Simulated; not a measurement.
HfSi$_{23}$C$_{24}$ (cell with a defect)

```cif
data_structure
_symmetry_space_group_name_H-M 'P 1'
_symmetry_Int_Tables_number 1
_cell_length_a 7.9993
_cell_length_b 7.9993
_cell_length_c 7.9993
_cell_angle_alpha 84.054
_cell_angle_beta 84.054
_cell_angle_gamma 84.054
_cell_volume 504.14
loop_
_atom_site_label
_atom_site_type_symbol
_atom_site_fract_x
_atom_site_fract_y
_atom_site_fract_z
_atom_site_occupancy
Hf1 Hf 0.67154 0.33821 0.50488 1
Si1 Si 0.33326 0.99993 0.16659 1
Si2 Si 0.49593 0.16550 0.83784 1
Si3 Si 0.00450 0.16260 0.33217 1
Si4 Si 0.49884 0.67117 0.32926 1
Si5 Si 0.16591 0.33300 0.00113 1
Si6 Si 0.83727 0.99646 0.66903 1
Si7 Si 0.66633 0.83446 0.99924 1
Si8 Si 0.32980 0.50237 0.67061 1
Si9 Si 0.16779 0.83258 0.49967 1
Si10 Si 0.83570 0.50394 0.16313 1
Si11 Si 0.99829 0.66496 0.83162 1
Si12 Si 0.33112 0.16467 0.49911 1
Si13 Si 0.00041 0.83301 0.16503 1
Si14 Si 0.16635 0.99837 0.83374 1
Si15 Si 0.66577 0.99779 0.33133 1
Si16 Si 0.16718 0.49995 0.33382 1
Si17 Si 0.83328 0.16715 0.00051 1
Si18 Si 0.50049 0.83384 0.66662 1
Si19 Si 0.33170 0.66708 0.99968 1
Si20 Si 0.00611 0.33022 0.66832 1
Si21 Si 0.83499 0.67278 0.49688 1
Si22 Si 0.49800 0.33244 0.16445 1
Si23 Si 0.66355 0.50165 0.83944 1
C1 C 0.53254 0.19921 0.36587 1
C2 C 0.20803 0.87470 0.04137 1
C3 C 0.37390 0.04113 0.70791 1
C4 C 0.87458 0.04056 0.20780 1
C5 C 0.37446 0.54124 0.20723 1
C6 C 0.04197 0.20710 0.87695 1
C7 C 0.70837 0.87738 0.54239 1
C8 C 0.54044 0.71029 0.87531 1
C9 C 0.21072 0.37572 0.54171 1
C10 C 0.04362 0.70864 0.37377 1
C11 C 0.70905 0.37504 0.04405 1
C12 C 0.87115 0.53782 0.70449 1
C13 C 0.52621 0.37963 0.73346 1
C14 C 0.20958 0.03770 0.37338 1
C15 C 0.37104 0.20672 0.04291 1
C16 C 0.90013 0.19287 0.54629 1
C17 C 0.37614 0.70797 0.54109 1
C18 C 0.04131 0.37443 0.20947 1
C19 C 0.70776 0.04281 0.87464 1
C20 C 0.54005 0.87624 0.20437 1
C21 C 0.20319 0.54206 0.87664 1
C22 C 0.04331 0.86985 0.70873 1
C23 C 0.71296 0.56679 0.35954 1
C24 C 0.87540 0.70998 0.03652 1
```

The calculation used DFT PBE, scalar-relativistic, plane waves, PAW.

> Predict the valence pseudo-density and electron localisation function between the atoms.

Hf–C (2.12 Å): ρ at the midpoint is about 0.86 e/Å³; the ELF peaks at about 0.85 in the valence shell of C, 0.7 Å from its nucleus, and is about 0.35 at the midpoint.
Si–C (1.91 Å): ρ is about 0.85 e/Å³ halfway; the ELF peaks at about 0.95 between the atoms: a shared electron pair.
Si–C (1.94 Å): the density is about 0.81 e/Å³ at the midpoint; the ELF peaks at about 0.90 between the atoms.

> Does the calculation make it a metal, or give it a gap?

It is gapped, with a Kohn–Sham gap of 2.5 eV on the k-point mesh (the band edges may lie off the mesh, which would make the gap smaller).

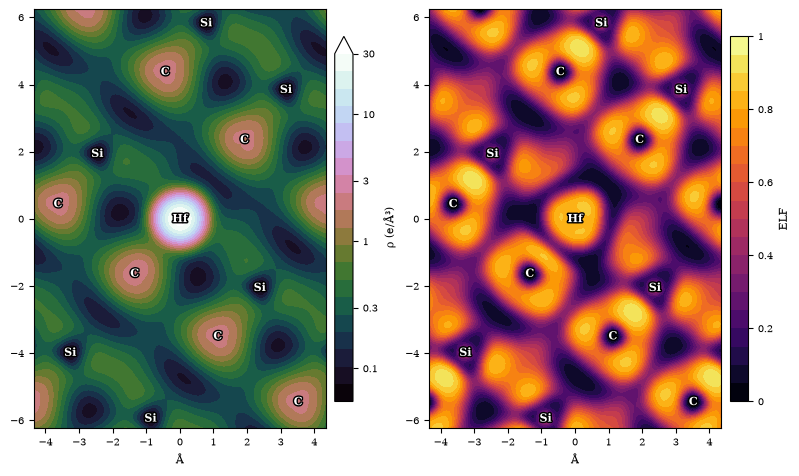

Computed valence pseudo-density and electron localisation function on the (101̄) plane of the calculation cell, in this order. Atoms just off the plane (Si, 0.9 Å away and C, 0.9 Å away) can leave unmarked features too.

Core electrons are frozen (PAW), and the valence fields are smoothed inside the atomic spheres.

Time and hardware: the PBE relaxation behind this (48 atoms in its input) took 25 s of wall time on 4 threads (processor not recorded). Command: `dft run input.yaml --threads 4 --pin off --max-ram 6144MiB --backend cpu --events-out ev --progress --plain --runs-dir out`. The program was a development build.
